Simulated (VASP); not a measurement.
# Geometry relaxation of C

C (Fd-3m, 2 atoms in the cell), computed with Kohn-Sham DFT of a periodic cell, PBE with D3(BJ), VASP PAW PBE potentials, recommended, no spin polarisation (VASP 6.6.1).

The structure derives from an entry of the Crystallography Open Database.

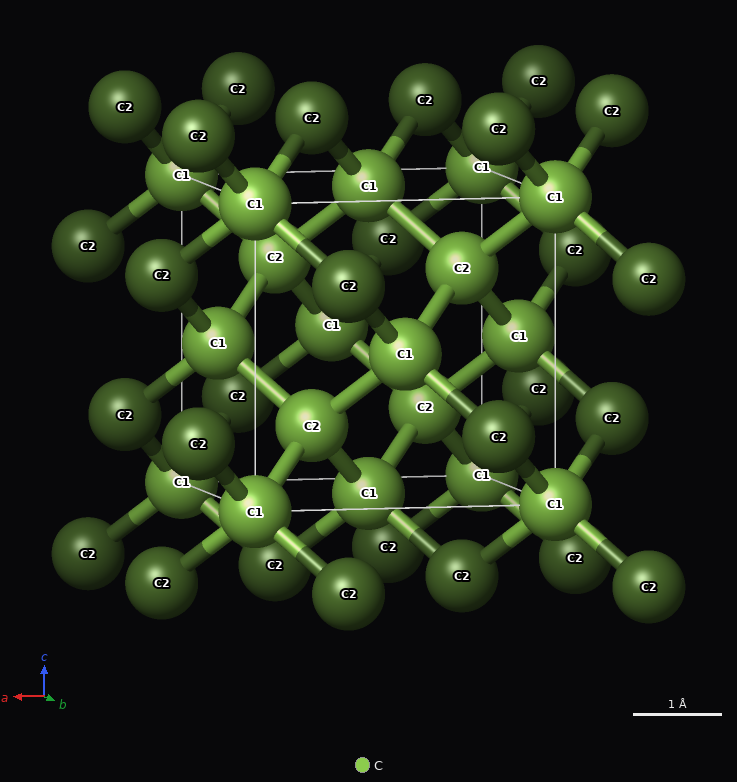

Fig. 1: The input geometry (ball-and-stick view of the cell 4 times as large as that of the calculation, set on its symmetry axes, seen at an oblique angle; neighbours outside the cell are drawn fainter; atoms are numbered from 1 in the order of the input). An atom can appear more than once, as a periodic image. Near neighbours in the periodic cell (some may lie outside the picture): C has 4 C at 1.53 Å.

Results in brief:

```json
{"quantity": "outcome", "value": "converged"}
{"quantity": "space group (tolerance 0.01 Å)", "value": "Fd-3m (227)"}
{"quantity": "electrons treated", "value": "8"}
{"quantity": "free energy", "value": "−18.5658 eV"}
{"quantity": "dispersion energy", "value": "−0.3936 eV"}
{"quantity": "gap on the k-point mesh", "value": "4.19 eV"}
{"quantity": "pressure", "value": "9.34 GPa"}
{"quantity": "final volume", "value": "11.03 Å³"}
{"quantity": "largest force (length of the vector)", "value": "under 0.001 eV/Å"}
{"quantity": "hardware", "value": "1 thread of Intel Xeon (Granite Rapids), 64 GiB of memory available, shared host"}
{"quantity": "wall time", "value": "4.7 s"}
{"quantity": "peak memory", "value": "0.13 GiB"}
```

Remarks:

The cell is under a pressure of 9.3 GPa at this level, so it is not at its volume of zero pressure.

INCAR:
```
SYSTEM = C
PREC = Accurate ; ENCUT = 600
EDIFF = 1E-7 ; ISMEAR = 0
SIGMA = 0.03 ; LREAL = .FALSE.
LASPH = .TRUE. ; NELM = 80
ALGO = Normal ; ISIF = 2
LWAVE = .FALSE. ; LCHARG = .FALSE.
GGA = PE ; IVDW = 12
IBRION = 2 ; NSW = 40
EDIFFG = -0.01
```

KPOINTS:
```
regular mesh
0
G
  14 14 14
  0 0 0
```

POSCAR:
```
C                                       
1.0
    0.0000000000      1.7665106180      1.7665106180
    1.7665106180      0.0000000000      1.7665106180
    1.7665106180      1.7665106180      0.0000000000
  C             
     2
Direct
     0.0000000000000000    0.0000000000000000    0.0000000000000000
     0.2500000000000000    0.2500000000000000    0.2500000000000000
```

Launch command:
```bash
cat potpaw_PBE.64/C/POTCAR > POTCAR
mpirun -np 1 vasp_std > vasp.out
```

OSZICAR:
```
N       E                     dE             d eps       ncg     rms          rms(c)
DAV:   1     0.424981783056E+01    0.42498E+01   -0.55068E+03  1696   0.111E+03
DAV:   2    -0.187205115214E+02   -0.22970E+02   -0.21909E+02  2536   0.126E+02
DAV:   3    -0.188660772006E+02   -0.14557E+00   -0.14557E+00  1824   0.134E+01
DAV:   4    -0.188662770218E+02   -0.19982E-03   -0.19982E-03  2400   0.530E-01
DAV:   5    -0.188662771390E+02   -0.11726E-06   -0.11726E-06  1776   0.714E-03    0.574E+00
DAV:   6    -0.183458049617E+02    0.52047E+00   -0.39736E-01  1736   0.508E+00    0.344E+00
DAV:   7    -0.181707987279E+02    0.17501E+00   -0.43579E-01  1944   0.544E+00    0.803E-01
DAV:   8    -0.181721010624E+02   -0.13023E-02   -0.18513E-03  1712   0.514E-01    0.479E-02
DAV:   9    -0.181721138112E+02   -0.12749E-04   -0.13295E-04  2408   0.103E-01    0.273E-02
DAV:  10    -0.181721262098E+02   -0.12399E-04   -0.13083E-05  1704   0.429E-02    0.652E-03
DAV:  11    -0.181721260628E+02    0.14706E-06   -0.38041E-08  2304   0.222E-03    0.131E-03
DAV:  12    -0.181721260567E+02    0.60878E-08   -0.96812E-09   840   0.128E-03
   1 F= -.18565753E+02 E0= -.18565753E+02  d E =-.185658E+02
```

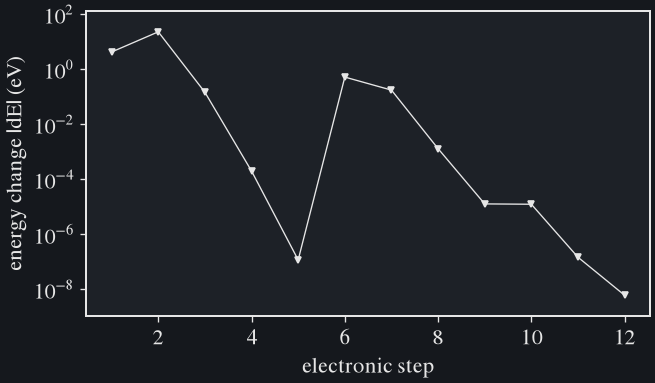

Fig. 2: Convergence of the self-consistent field: energy change |dE| against the electronic step. It takes 12 electronic steps. The density is held fixed in the first few steps, and dE rises again when its update begins.

Parts of OUTCAR:
```
SYSTEM = C
   PREC = Accurate
   ENCUT = 600
   EDIFF = 1E-7
   ISMEAR = 0
   LREAL = .FALSE.
   LASPH = .TRUE.
   NELM = 80
   ISIF = 2
   GGA = PE
   IVDW = 12
   IBRION = 2
   NSW = 40
   EDIFFG = -0.01
 IVDW          = 12
 VDW_S6        =  1.00000000  s6, scaling of the dipole-dipole dispersion
 VDW_S8        =  0.78750002  s8, scaling of the dipole-quadrupole dispersion
 VDW_A1        =  0.42890000  a1, scaling of the critical radii
 VDW_A2        =  4.44070005  a2, offset of the critical radii
 VDW_RADIUS    = 50.20216178  two-body interaction cutoff (in Angstroms)
 VDW_CNRADIUS  = 21.16708996  CN, coordination number cutoff (in Angstroms)

 ion  position               nearest neighbor table
   1  0.000  0.000  0.000-   2 1.53   2 1.53   2 1.53   2 1.53
   2  0.250  0.250  0.250-   1 1.53   1 1.53   1 1.53   1 1.53

  LATTYP: Found a face centered cubic cell.
 ALAT       =     3.5330212360

  Lattice vectors:

 A1 = (   0.0000000000,   1.7665106180,   1.7665106180)
 A2 = (   1.7665106180,   0.0000000000,   1.7665106180)
 A3 = (   1.7665106180,   1.7665106180,   0.0000000000)

Analysis of symmetry for initial positions (statically):
=====================================================================
 Subroutine PRICEL returns:
 Original cell was already a primitive cell.

 Routine SETGRP: Setting up the symmetry group for a
 face centered cubic supercell.

 Subroutine GETGRP returns: Found 48 space group operations
 (whereof 24 operations were pure point group operations)
 out of a pool of 48 trial point group operations.

The static configuration has the point symmetry T_d .
 The point group associated with its full space group is O_h .

Analysis of symmetry for dynamics (positions and initial velocities):
=====================================================================
 Subroutine PRICEL returns:
 Original cell was already a primitive cell.

 Routine SETGRP: Setting up the symmetry group for a
 face centered cubic supercell.

 Subroutine GETGRP returns: Found 48 space group operations
 (whereof 24 operations were pure point group operations)
 out of a pool of 48 trial point group operations.

The dynamic configuration has the point symmetry T_d .
 The point group associated with its full space group is O_h .

 Subroutine INISYM returns: Found 48 space group operations
 (whereof 24 operations are pure point group operations),
 and found     1 'primitive' translations

----------------------------------------------------------------------------------------

                                     Primitive cell

  volume of cell :      11.0250

  direct lattice vectors                    reciprocal lattice vectors
     0.000000000  1.766510618  1.766510618    -0.283043869  0.283043869  0.283043869
     1.766510618  0.000000000  1.766510618     0.283043869 -0.283043869  0.283043869
     1.766510618  1.766510618  0.000000000     0.283043869  0.283043869 -0.283043869

  length of vectors
     2.498223274  2.498223274  2.498223274     0.490246362  0.490246362  0.490246362

  position of ions in fractional coordinates (direct lattice)
     0.000000000  0.000000000  0.000000000
     0.250000000  0.250000000  0.250000000

  ion indices of the primitive-cell ions
   primitive index   ion index
                 1           1
                 2           2

----------------------------------------------------------------------------------------

 KPOINTS: regular mesh

Automatic generation of k-mesh.
 Grid dimensions read from file:
 generate k-points for:   14   14   14

 Generating k-lattice:

  Cartesian coordinates                     Fractional coordinates (reciprocal lattice)
    -0.020217419  0.020217419  0.020217419     0.071428571  0.000000000  0.000000000
     0.020217419 -0.020217419  0.020217419     0.000000000  0.071428571  0.000000000
     0.020217419  0.020217419 -0.020217419     0.000000000  0.000000000  0.071428571

  Length of vectors
     0.035017597  0.035017597  0.035017597

  Shift w.r.t. Gamma in fractional coordinates (k-lattice)
     0.000000000  0.000000000  0.000000000

 Subroutine IBZKPT returns following result:
 ===========================================

 Found    104 irreducible k-points:

 Following reciprocal coordinates:
            Coordinates               Weight
  0.000000  0.000000  0.000000      1.000000
  0.071429  0.000000  0.000000      8.000000
  0.142857  0.000000  0.000000      8.000000
  0.214286  0.000000  0.000000      8.000000
  0.285714  0.000000  0.000000      8.000000
  0.357143  0.000000  0.000000      8.000000
  0.428571  0.000000  0.000000      8.000000
  0.500000  0.000000  0.000000      4.000000
  0.071429  0.071429  0.000000      6.000000
  0.142857  0.071429  0.000000     24.000000
  0.214286  0.071429  0.000000     24.000000
  0.285714  0.071429  0.000000     24.000000
  0.357143  0.071429  0.000000     24.000000
  0.428571  0.071429  0.000000     24.000000
  0.500000  0.071429  0.000000     24.000000
 -0.428571  0.071429  0.000000     24.000000
 -0.357143  0.071429  0.000000     24.000000
 -0.285714  0.071429  0.000000     24.000000
 -0.214286  0.071429  0.000000     24.000000
 -0.142857  0.071429  0.000000     24.000000
 -0.071429  0.071429  0.000000     12.000000
  0.142857  0.142857  0.000000      6.000000
  0.214286  0.142857  0.000000     24.000000
  0.285714  0.142857  0.000000     24.000000
 [... further k-points ...]
   k-points           NKPTS =    104   k-points in BZ     NKDIM =    104   number of bands    NBANDS=      8
   number of dos      NEDOS =    301   number of ions     NIONS =      2
   total plane-waves  NPLWV =   8000
   dimension x,y,z NGX =    20 NGY =   20 NGZ =   20
   dimension x,y,z NGXF=    40 NGYF=   40 NGZF=   40
   ions per type =               2
   NGX,Y,Z   is equivalent  to a cutoff of  13.31, 13.31, 13.31 a.u.
   NGXF,Y,Z  is equivalent  to a cutoff of  26.62, 26.62, 26.62 a.u.
 SYSTEM =  C
   PREC   = accura    normal or accurate (medium, high low for compatibility)
   ISTART =      0    job   : 0-new  1-cont  2-samecut
   ICHARG =      2    charge: 1-file 2-atom 10-const
   ISPIN  =      1    spin polarized calculation?
   LNONCOLLINEAR =      F non collinear calculations
   LSORBIT =      F    spin-orbit coupling
   LASPH  =      T    aspherical Exc in radial PAW
   ENCUT  =  600.0 eV  44.10 Ry    6.64 a.u.   4.99  4.99  4.99*2*pi/ulx,y,z
   NELM   =     80;   NELMIN=  2; NELMDL= -5     # of ELM steps
   EDIFF  = 0.1E-06   stopping-criterion for ELM
   LREAL  =      F    real-space projection
   EDIFFG = -.1E-01   stopping-criterion for IOM
   NSW    =     40    number of steps for IOM
   IBRION =      2    ionic relax: 0-MD 1-quasi-New 2-CG
   NFREE  =      1    steps in history (QN), initial steepest desc. (CG)
   ISIF   =      2    stress and relaxation
   ISYM   =      2    0-nonsym 1-usesym 2-fastsym
   POTIM  = 0.5000    time-step for ionic-motion
   TEBEG  =    0.0;   TEEND  =   0.0 temperature during run
   PSTRESS=    0.0 pullay stress
   NELECT =       8.0000    total number of electrons
   NUPDOWN=      -1.0000    fix difference up-down
   EMIN   =  10.00;   EMAX   =-10.00  energy-range for DOS
   EFERMI =   0.00;   METHOD = LEGACY
   ISMEAR =     0;   SIGMA  =   0.03  broadening in eV -4-tet -1-fermi 0-gaus
   EFERMI_NEDOS =   21; number of points for ismear=-14 and -15
   IALGO  =     38    algorithm
   IMIX   =      4    mixing-type and parameters
     AMIX     =   0.40;   BMIX     =  1.00
     AMIX_MAG =   1.60;   BMIX_MAG =  1.00
  volume/ion in A,a.u.               =       5.51        37.20
  Fermi-wavevector in a.u.,A,eV,Ry     =   1.471110  2.779995 29.445260  2.164166
  Thomas-Fermi vector in A             =   2.586286
   LORBIT       =      0    0 simple, 1 ext, 2 COOP (PROOUT), +10 PAW based schemes
   GGA     = PE    functional components
   LHFCALC =     F    Hartree Fock is set to
   AEXX    =    0.0000 exact exchange contribution
   IVDW    =    12    specifies the selected vdW correction
   LEPSILON=     F    determine dielectric tensor
   LRPA    =     F    only Hartree local field effects (RPA)
 conjugate gradient relaxation of ions
 non-spin polarized calculation
 Gauss-broadening in eV      SIGMA  =   0.03
  energy-cutoff  :      600.00
  volume of cell :       11.03
 maximum number of plane-waves:       378
   NGX =  9   NGY =  9   NGZ =  9

 number of electron       7.9999999 magnetization

 Free energy of the ion-electron system (eV)
  ---------------------------------------------------
  ext. energy  EPLUGINS =         0.00000000
  ---------------------------------------------------
  free energy    TOTEN  =       -18.17212606 eV

  energy without entropy =      -18.17212606  energy(sigma->0) =      -18.17212606

 E-fermi :  10.2813     XC(G=0): -13.3942     alpha+bet :-18.1811

 val. band max:       10.1451422647   @ k =   0.0000   0.0000   0.0000
 cond. band min:      14.3386685692   @ k =   0.3571   0.3571   0.0000
 fundamental gap:      4.1935263045
 Fermi energy:        10.2813342928

 k-point     1 :       0.0000    0.0000    0.0000
  band No.  band energies     occupation
      1     -11.7182      2.00000
      2      10.1451      2.00000
      3      10.1451      2.00000
      4      10.1451      2.00000
      5      15.8139      0.00000
      6      15.8139      0.00000
      7      15.8139      0.00000
      8      24.1357      0.00000

 k-point     2 :       0.0714    0.0000    0.0000
  band No.  band energies     occupation
      1     -11.5742      2.00000
      2       9.1896      2.00000
      3       9.8941      2.00000
      4       9.8941      2.00000
      5      16.1423      0.00000
      6      16.1423      0.00000
      7      16.3965      0.00000
      8      24.2409      0.00000

 k-point     3 :       0.1429    0.0000    0.0000
  band No.  band energies     occupation
      1     -11.1432      2.00000
      2       7.1027      2.00000
      3       9.3113      2.00000
      4       9.3113      2.00000
      5      16.9099      0.00000
      6      16.9099      0.00000
      7      17.4156      0.00000
      8      24.5464      0.00000

 k-point     4 :       0.2143    0.0000    0.0000
  band No.  band energies     occupation
      1     -10.4291      2.00000
      2       4.6636      2.00000
      3       8.6553      2.00000
      4       8.6553      2.00000
      5      17.7317      0.00000
      6      17.7317      0.00000
      7      18.2473      0.00000
      8      25.0008      0.00000

 k-point     5 :       0.2857    0.0000    0.0000
  band No.  band energies     occupation
      1      -9.4414      2.00000
      2       2.1819      2.00000
      3       8.0739      2.00000
      4       8.0739      2.00000
      5      18.3289      0.00000
      6      18.3289      0.00000
      7      18.8028      0.00000
      8      25.4881      0.00000

 [... the levels of 18 k-points are left out ...]

 k-point    24 :       0.2857    0.1429    0.0000
  band No.  band energies     occupation
      1      -9.6257      2.00000
      2       4.0051      2.00000
      3       6.7300      2.00000
      4       7.5050      2.00000
      5      16.1617      0.00000
      6      20.3788      0.00000
      7      20.4246      0.00000
      8      22.8194      0.00000

 [... further k-points ...]

------------------------ aborting loop because EDIFF is reached ----------------------------------------

 Edisp (eV)   -0.39363

 E8    (eV) :    -0.1133

  FORCE on cell =-STRESS in cart. coord.  units (eV):
  Direction    XX          YY          ZZ          XY          YZ          ZX
  --------------------------------------------------------------------------------------
  -------------------------------------------------------------------------------------
  Total       0.64296     0.64296     0.64296     0.00000     0.00000    -0.00000
  in kB      93.43638    93.43638    93.43638     0.00000     0.00000    -0.00000
  external pressure =       93.44 kB  Pullay stress =        0.00 kB

 VOLUME and BASIS-vectors are now :
 -----------------------------------------------------------------------------
  energy-cutoff  :      600.00
  volume of cell :       11.03
      direct lattice vectors                 reciprocal lattice vectors
     0.000000000  1.766510618  1.766510618    -0.283043869  0.283043869  0.283043869
     1.766510618  0.000000000  1.766510618     0.283043869 -0.283043869  0.283043869
     1.766510618  1.766510618  0.000000000     0.283043869  0.283043869 -0.283043869

 POSITION                                       TOTAL-FORCE (eV/Angst)
 -----------------------------------------------------------------------------------
      0.00000      0.00000      0.00000        -0.000000     -0.000000     -0.000000
      0.88326      0.88326      0.88326         0.000000      0.000000      0.000000
 -----------------------------------------------------------------------------------
    total drift:                                0.000000      0.000000      0.000000

  FREE ENERGIE OF THE ION-ELECTRON SYSTEM (eV)
  ---------------------------------------------------
  free  energy   TOTEN  =       -18.5657529952 eV

  energy  without entropy=      -18.5657529952  energy(sigma->0) =      -18.56575300

 reached required accuracy - stopping structural energy minimisation
```

CONTCAR:
```
C
   1.00000000000000
     0.0000000000000000    1.7665106180000001    1.7665106180000001
     1.7665106180000001    0.0000000000000000    1.7665106180000001
     1.7665106180000001    1.7665106180000001    0.0000000000000000
  C
     2
Direct
     0.0000000000000000    0.0000000000000000    0.0000000000000000
     0.2500000000000000    0.2500000000000000    0.2500000000000000

  0.00000000E+00  0.00000000E+00  0.00000000E+00
  0.00000000E+00  0.00000000E+00  0.00000000E+00
```
